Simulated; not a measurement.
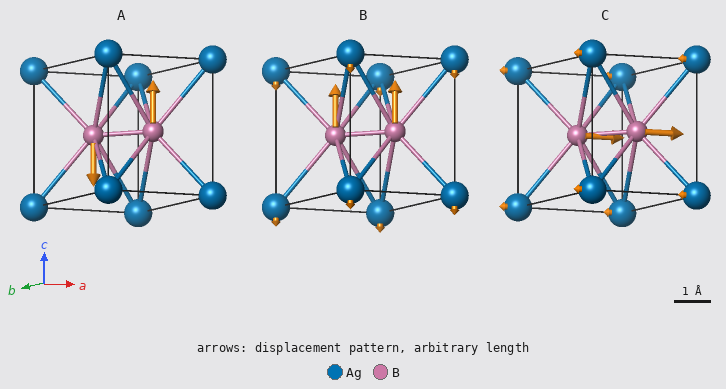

Three optical modes of crystalline AgB$_{2}$ relaxed at 5 GPa at the zone centre, in no order (one member of each degenerate set). The orange arrows give the relative displacements of the atoms. Style: ball-and-stick. Shown: the cell of the calculation, from a free direction.

All numbers below come from DFT PBEsol, scalar-relativistic, plane waves, PAW. (plane-wave cutoff 420 eV; k-point mesh 18 × 18 × 10; occupations fermi dirac; smearing width 0.15 eV; target pressure 5 GPa; no spin polarisation)

The frequencies depend somewhat on the k-mesh and the smearing.

Rank the modes by frequency, softest first.

Answer. C (30 cm⁻¹), B (334 cm⁻¹), A (530 cm⁻¹). C, E₁u: The B sublattice moves against the Ag sublattice, along a; the kinetic energy is shared as B 83 %, Ag 17 %. B, A₂u: The B sublattice moves against the Ag sublattice, along c; the kinetic energy is shared as B 83 %, Ag 17 %. A, B₁g: The Ag atoms stay at rest; all motion is along c; atoms of one kind move against one another, with no net shift of their sublattice. The crystal is metallic in this run.

Timing: the PBEsol phonon run behind this took 2.1 min of wall time on one thread of Arm Neoverse V1, with a peak memory of 1 GiB. Command: `dft run input.yaml --threads 1 --pin off --max-ram 3072MiB --backend cpu --events-out ev --progress --plain --runs-dir out`. The host was shared, and the program was a development build.
